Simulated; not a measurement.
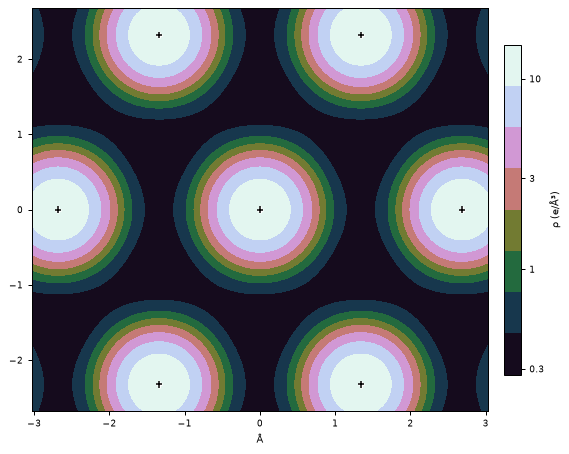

The valence pseudo-density on a plane through atoms (crosses mark nuclei in the plane).

All numbers below come from DFT PBE+D3(BJ), scalar-relativistic, plane waves, PAW.

Candidates:
A. Rh, a = 3.79 Å, b = 3.79 Å, c = 3.79 Å, α = 90.00°, β = 90.00°, γ = 90.00°. Space group Fm-3m; computed without spin polarisation.
B. Cu, a = 3.56 Å, b = 3.56 Å, c = 3.56 Å, α = 90.00°, β = 90.00°, γ = 90.00°. Space group Fm-3m; computed without spin polarisation.
C. PtSeS, a = 3.68 Å, b = 3.68 Å, c = 4.73 Å, α = 90.00°, β = 90.00°, γ = 120.00°. Space group P3m1; a cell that goes back to a database of computed crystals (as listed there, or changed since), not necessarily the ambient phase.

Question: Which candidate gave the map?

Answer: Candidate A: Rh on the (111) plane of the conventional cell, which holds Rh. Rh–Rh (2.68 Å): ρ is about 0.38 e/Å³ halfway.

Cost: 3 timed runs behind this (PBE+D3(BJ) cell relaxation) took 2.8 to 36 s of wall time each, on 2 to 8 threads of various AMD EPYC, Arm Neoverse and Intel Xeon processors. The hosts were shared, so the times are rough. The program was a development build.
